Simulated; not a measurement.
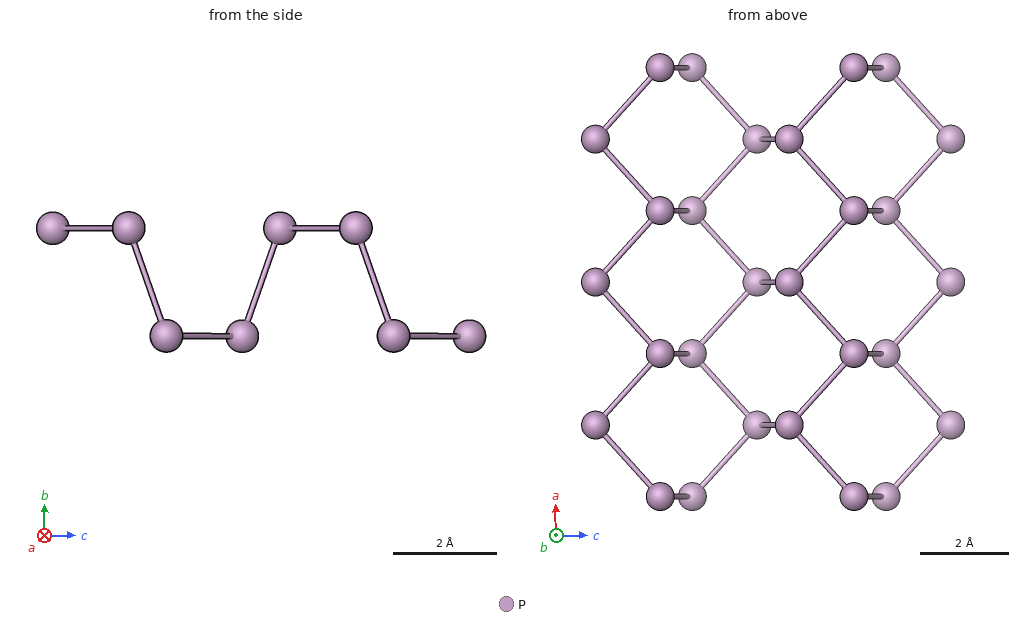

A ball-and-stick picture of a periodic sheet, seen from the side and from above. The surface normal points up in side views; the vacuum is left out. 3×2 cells are drawn in the plane, with atoms at the edges repeated.

The cell holds 4 P.

Question: What is its extent along the surface normal?

Answer: About 2.1 Å from the lowest to the highest atom.

Question: What is the order of the atomic planes, starting from the top?

Answer: Two planes: P / P.

Question: How do the atoms link up?

Answer: P is linked to three P in a trigonal pyramidal arrangement at about 2.2 Å. The contacts within bonding distance build P layers parallel to the surface.

The structure was taken from a structure listed in the Materials Project. It is drawn as it came out of a relaxation with DFT PBEsol, scalar-relativistic, plane waves, PAW.

Timing: the PBEsol cell relaxation behind this (4 atoms in its input) needed 1.7 min of wall time on one thread of AMD EPYC 7R43 (Zen 3), with a peak memory of 0.67 GiB. The host was shared, and the program was a development build.
